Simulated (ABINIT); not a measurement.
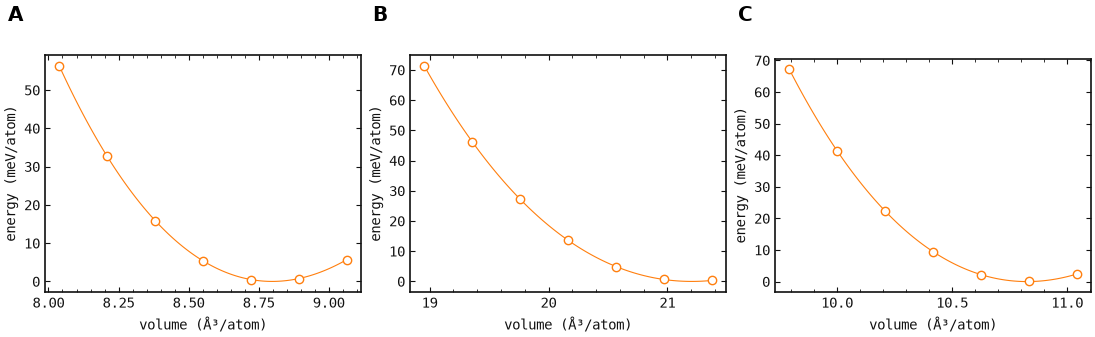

Each panel shows the energy against volume for one of these solids: AlN, F-43m (No. 216); Si, Fd-3m (No. 227); TiB₂, P6/mmm (No. 191).

Computed with ABINIT 10.8.3: plane-wave DFT, no spin polarisation; energies at scaled volumes of the given cell, shape and fractions fixed, counted from the fit's minimum, third-order Birch-Murnaghan fit. Level: BLYP.

Which panel belongs to which solid?

Answer. A is TiB₂ (energy from 0.51 meV/atom to 56.30 meV/atom, V0 8.798 Å³/atom, B0 238 GPa); B is Si (energy from 0.32 meV/atom to 71.31 meV/atom, V0 21.2 Å³/atom, B0 78 GPa); C is AlN (energy from 0.04 meV/atom to 67.16 meV/atom, V0 10.83 Å³/atom, B0 184 GPa).

For AlN, limits of the calculation: pressures at fixed basis lie under the slope of the energies; the cutoff is too low for a sound stress, which is left out.

For Si, limits of the calculation: pressures at fixed basis lie under the slope of the energies.

For TiB₂, limits of the calculation: pressures at fixed basis lie under the slope of the energies; the atomic fractions, and in a volume scan the shape, are frozen while scaling, which makes layered, chain and framework solids too stiff.

Cost: 3 timed runs behind this (BLYP equation of state; inputs of 2 to 3 atoms) took 37 s to 1.8 min of wall time each, on one thread of Arm Neoverse V1 or Arm Neoverse V2. Launch command: `abinit run.abi > log 2>&1`. The hosts were shared with other jobs.
